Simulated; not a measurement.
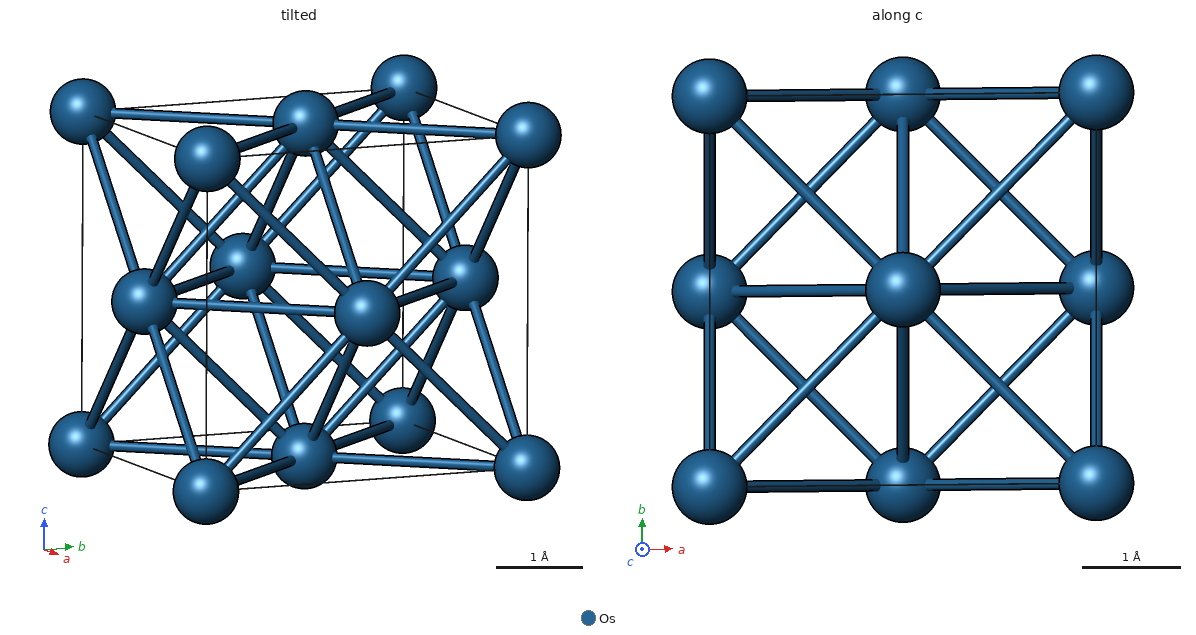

Drawn in the ball-and-stick manner and seen slightly off an axis and along the c axis. The edges of the drawn cell (a repeat of the simulation cell) are marked.

The box has a = 3.97 Å, b = 4.02 Å, c = 3.94 Å, α = 89.07°, β = 89.33°, γ = 89.42°.

Determine the atoms per cell.

4 (osmium), counting shared atoms by their share.

Is the bonded network molecular, chain-like, layered or three-dimensional?

The bonds build a three-dimensional framework.

If the small displacements are ignored, what structure is it?

Strictly the space group is P-1 (No. 2, within 0.01 Å). It is a distorted form of a face-centred cubic structure, space group Fm-3m (No. 225) within 0.25 Å: face-centred cubic (Cu type).

Source of the structure: a structure as deposited in the Crystallography Open Database. The cell was then strained or its atoms displaced on purpose. An electronic-structure calculation with the program was run on it.

At this level of theory the cell isn't at rest (stretched, at -29 GPa), so its distances can differ from those at equilibrium, the more so the softer the solid.

Run time: the PBE single point behind this took 13 s (wall time) on one thread (processor not recorded). The command was `dft run input.yaml --threads 1 --pin off --max-ram 1331MiB --backend cpu --events-out ev --progress --plain --runs-dir out`. The program was a development build.
